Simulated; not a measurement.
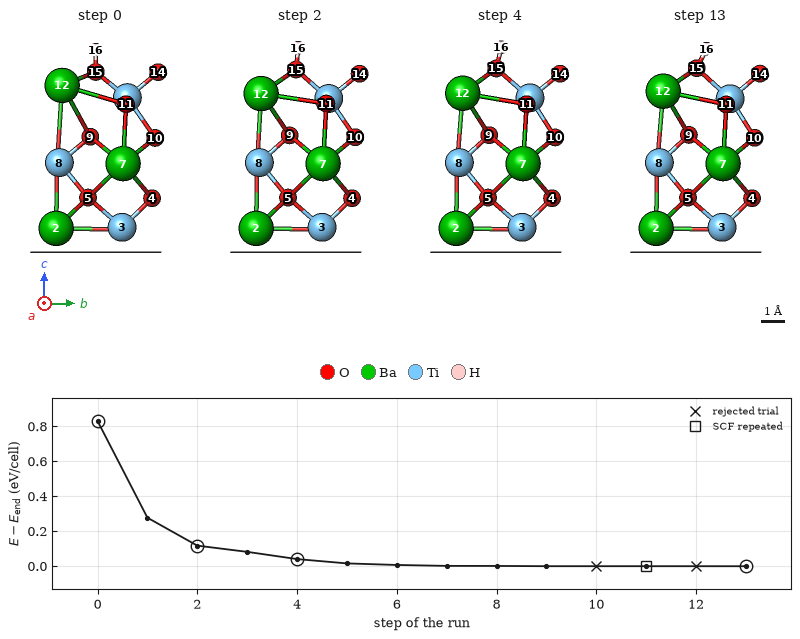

Frames of a constrained relaxation of a slab of composition Ba3Ti3HO9 (cut from the Amm2 phase), marked on the history of the run. A ball-and-stick model of the cell of the calculation, outlined in the plane, without the vacuum (origin shifted), seen along the a axis.

Case: H put at a top O site. The slab is the (1 1 1) face of BaTiO3 with H on it. 8 atoms are held fixed.

All numbers below come from DFT PBE, scalar-relativistic, plane waves, PAW. Set-up: plane-wave cutoff 420 eV; k-point mesh 7 × 5 × 1; occupations gaussian; smearing width 0.05 eV; collinear spin; dipole correction; atoms relaxed in a fixed cell; force threshold 0.03 eV/Å; at most 70 steps.

### Describe the path.

The atom that moves furthest is the H atom (0.48 Å within the plane). Largest moves by element: H 0.48 Å, Ba 0.26 Å, O 0.17 Å, Ti 0.17 Å. The cell doesn't change. Some distances before and after: Ba–O 3.284 → 2.983 Å, Ba–O 3.510 → 3.262 Å, Ba–O 3.311 → 3.086 Å, O–Ti 1.793 → 2.000 Å. Among the angles between lasting bonds that change: Ba–O–H 103.1° → 126.7°, Ti–O–H 129.1° → 105.7°, Ba–O–H 103.2° → 123.7°. Over 10 accepted moves (13 points after the start) the energy falls by 0.831 eV per cell of the calculation. The largest force component left free by the constraints goes from 3.9 to 0.019 eV/Å. The line search rejected the trial steps at points 10, 12 of the run, counted from 0. 1 step only repeated the SCF at the same geometry. Cost: 40 min on 2 threads of Arm Neoverse V2, on a shared host, peak memory 1.8 GiB. From step 0 to 2: a Ba atom moves most (0.36 Å), energy −0.713 eV per cell of the calculation. From step 2 to 4: the H atom moves most (0.14 Å), energy −77.0 meV per cell of the calculation. From step 4 to 13: the H atom moves most (0.24 Å), energy −40.9 meV per cell of the calculation.

```csv
step,"E − E(0), meV/atom","largest force component, eV/Å",note
0,0.00,3.9500,
1,-34.60,1.5255,
2,-44.59,1.0448,
3,-46.81,1.1440,
4,-49.40,0.2743,
5,-50.94,0.2070,
6,-51.50,0.4966,
7,-51.83,0.2177,
8,-51.85,0.1798,
9,-51.94,0.0405,
10,-51.94,0.0420,rejected
11,-51.94,0.0406,"same geometry, SCF repeated"
12,-51.94,0.0412,rejected
13,-51.95,0.0187,
```

Limits of the set-up: the periodic images lie only 4.1 Å apart, so the values are limited by the cell's size.
